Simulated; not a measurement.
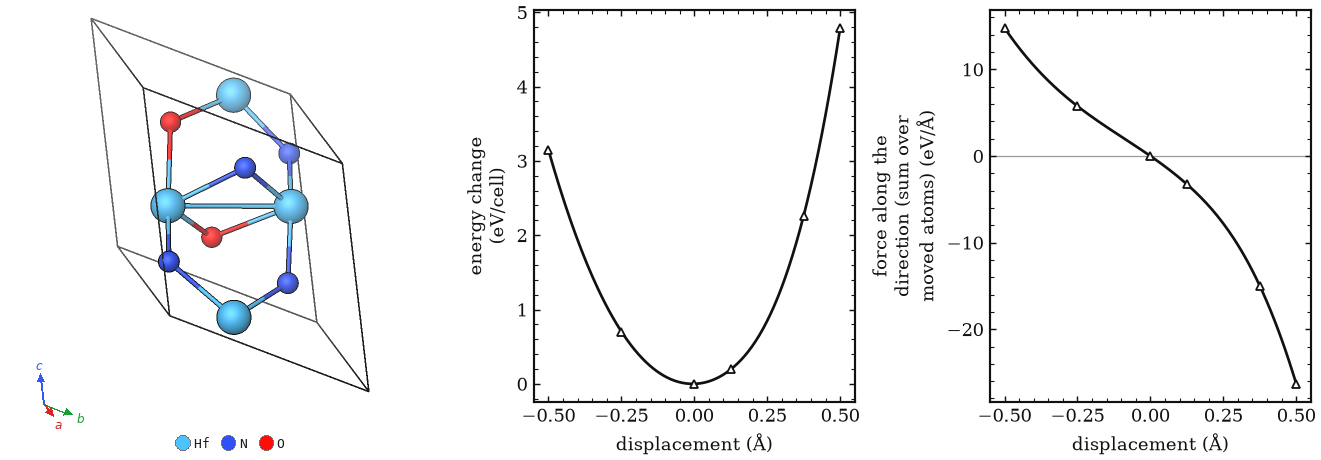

The plot gives the computed energy change and force along the direction (sum over moved atoms) against displacement for Hf₂N₂O, space group Cc (No. 9). The cell is drawn beside the plot.

Structure:
```xyz
10
Lattice="4.6570 -2.7476 0.0029 4.6570 2.7476 0.0029 -3.1954 0.0000 4.8473" Properties=species:S:1:pos:R:3 pbc="T T T"
Hf    2.3828   -1.4728    2.0722
Hf    5.4591   -1.3149    0.3468
Hf    0.7851    1.4728    4.4959
Hf    3.8614    1.3149    2.7704
N     2.2587    2.4961    3.5675
N     3.8565   -2.4961    1.1438
N     5.2037    0.5507    1.2304
N     3.6060   -0.5507    3.6541
O     2.3884    0.5234    1.2805
O     0.7907   -0.5234    3.7042
```

Calculation: all atoms of one element of a crystal moved along a line, all else fixed, by plane-wave density functional theory with PAW datasets, free energies less that of the undisturbed cell; scalar-relativistic. Level: PBEsol, no spin polarisation.

wave cutoff 420 eV; k mesh 6×6×6; occupations Gaussian; smearing width 0.05 eV; k shift (0, 0, 0) (mesh steps); start relaxed; moved element O; direction (−0.7722, 0.4426, −0.456) (Cartesian unit vector).

Question: Does the undistorted structure sit at the bottom of the curve?

Answer: Yes: the energy rises on both sides of the starting structure, which is therefore a minimum along this path.

Question: Read off the course of the force along the direction (sum over moved atoms).

Answer: It falls from 14.8 eV/Å at displacement −0.500 Å to −26.3 eV/Å at 0.500 Å, and changes sign near 0.00 Å.

Caveats: atoms far too close at some points of the scan.

The computed values:

```csv
displacement (Å),energy change (eV/cell),force along the direction (sum over moved atoms) (eV/Å)
-0.500,3.15,14.8
-0.250,0.70,5.8
0.000,0.00,0.0
0.125,0.19,-3.3
0.375,2.27,-15.0
0.500,4.79,-26.3
```

Time and hardware: 6 of the runs behind this (PBEsol single point; inputs of 10 atoms) needed 23 to 50 s of wall time each (median 35 s), on 2 threads of Intel Xeon 6975P-C (Granite Rapids). Launch command: `dft run input.yaml --threads 2 --pin off --max-ram 5120MiB --backend cpu --events-out ev --progress --plain --runs-dir out`. The hosts were shared, so the times are rough. The program was a development build.
